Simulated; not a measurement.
# CaZrS3: structure and electronic properties

The task, for CaZrS3: relax cell and atoms, compute bands, density of states and charges and locate the band edges and the effective masses.

Computed with an electronic-structure code (DFT PBE, scalar-relativistic, plane waves, PAW, unless a step's input says otherwise).

**1. The structure to begin with**

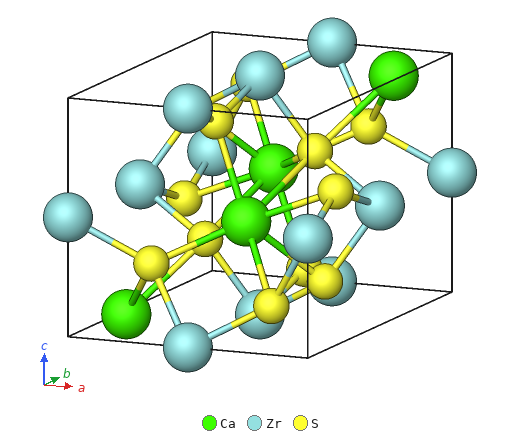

Start, viewed slightly off an axis; calcium green, zirconium light teal, sulfur yellow. Atoms on the faces are drawn again on the opposite ones.

As a file:

```xyz
20
Lattice="7.0823 0.0000 0.0000 0.0000 9.6621 0.0000 0.0000 0.0000 6.5877" Properties=species:S:1:pos:R:3 pbc="T T T"
Ca    0.6571    2.4155    0.2199
Ca    2.8841    7.2465    3.5138
Ca    4.1983    2.4155    3.0739
Ca    6.4252    7.2465    6.3678
Zr    0.0000    0.0000    3.2938
Zr    3.5412    0.0000    0.0000
Zr    3.5412    4.8310    0.0000
Zr    0.0000    4.8310    3.2938
S     1.3497    5.4505    5.3796
S     2.1915    4.2116    2.0858
S     4.8908    9.0426    4.5019
S     5.7327    0.6194    1.2081
S     5.7327    4.2116    1.2081
S     4.8908    5.4505    4.5019
S     2.1915    0.6194    2.0858
S     1.3497    9.0426    5.3796
S     6.8381    2.4155    4.1201
S     3.7855    7.2465    0.8262
S     3.2969    2.4155    5.7615
S     0.2443    7.2465    2.4676
```

The structure comes from the Materials Project (structure only).

**2. Quick check of gap, pressure and forces**

The input, input.yaml:

```yaml
crystal:
  lattice:
    - [7.082334, 0.0, 0.0]
    - [0.0, 9.662054, 0.0]
    - [0.0, 0.0, 6.5877]
  atoms:
    - { symbol: Ca, position: [0.09278, 0.25, 0.033387] }
    - { symbol: Ca, position: [0.40722, 0.75, 0.533387] }
    - { symbol: Ca, position: [0.59278, 0.25, 0.466613] }
    - { symbol: Ca, position: [0.90722, 0.75, 0.966613] }
    - { symbol: Zr, position: [0.0, 0.0, 0.5] }
    - { symbol: Zr, position: [0.5, 0.0, 0.0] }
    - { symbol: Zr, position: [0.5, 0.5, 0.0] }
    - { symbol: Zr, position: [0.0, 0.5, 0.5] }
    - { symbol: S, position: [0.190566, 0.56411, 0.816615] }
    - { symbol: S, position: [0.309434, 0.43589, 0.316615] }
    - { symbol: S, position: [0.690566, 0.93589, 0.683385] }
    - { symbol: S, position: [0.809434, 0.06411, 0.183385] }
    - { symbol: S, position: [0.809434, 0.43589, 0.183385] }
    - { symbol: S, position: [0.690566, 0.56411, 0.683385] }
    - { symbol: S, position: [0.309434, 0.06411, 0.316615] }
    - { symbol: S, position: [0.190566, 0.93589, 0.816615] }
    - { symbol: S, position: [0.965508, 0.25, 0.625417] }
    - { symbol: S, position: [0.534492, 0.75, 0.125417] }
    - { symbol: S, position: [0.465508, 0.25, 0.874583] }
    - { symbol: S, position: [0.034492, 0.75, 0.374583] }
basis:
  ecutwfc: 420
kpoints:
  mp_grid: { grid: [4, 2, 4] }
hamiltonian:
  xc: pbe
scf:
  occupations: { method: gaussian, width: 0.1 }
output:
  forces: true
  stress: true
  eigenvalues: true
```

Launch:

```bash
$ dft run input.yaml --threads 8 --pin off --max-ram 22528MiB --backend cpu --events-out ev --progress --plain --runs-dir out
```

The program printed, cut to the lines that bear on the results:

```text
[...]
SCF converged after 7 iterations
Free energy (F): -34862.923485 eV
[...]
E sigma→0 (E₀):  -34862.923485 eV
Fermi energy:    7.571826 eV
[...]
--- Forces (eV/Å), atoms counted from 1 ---
  atom   1  Ca    -0.00436170     0.00000000    -0.00537483
  atom   2  Ca     0.00436170     0.00000000    -0.00537483
  atom   3  Ca    -0.00436170     0.00000000     0.00537483
  atom   4  Ca     0.00436170    -0.00000000     0.00537483
  atom   5  Zr     0.00000000    -0.00000000    -0.00000000
  atom   6  Zr     0.00000000    -0.00000000     0.00000000
  atom   7  Zr     0.00000000     0.00000000     0.00000000
  atom   8  Zr     0.00000000     0.00000000    -0.00000000
[...]
--- Stress (GPa, compression-positive) ---
       -0.534666       0.000000       0.000000
        0.000000      -0.446006      -0.000000
        0.000000      -0.000000      -0.556841
  P = ⅓ Tr σ = -0.5125 GPa (-5.125 kbar)
--- Band table (eV; the first three rows and the last of 18) ---
[...]
```

Run time: 8.9 s. Hardware: 8 threads of Arm Neoverse V2, shared host; peak memory 2.5 GiB.

The probe gives pressure -0.5 GPa, largest force 0.04 eV/Å, gap on this mesh 1.23 eV. The gap decides the next run's mesh: 4×4×4 points and a smearing of 0.02 eV.

(Part 1 of 4 ends here.)
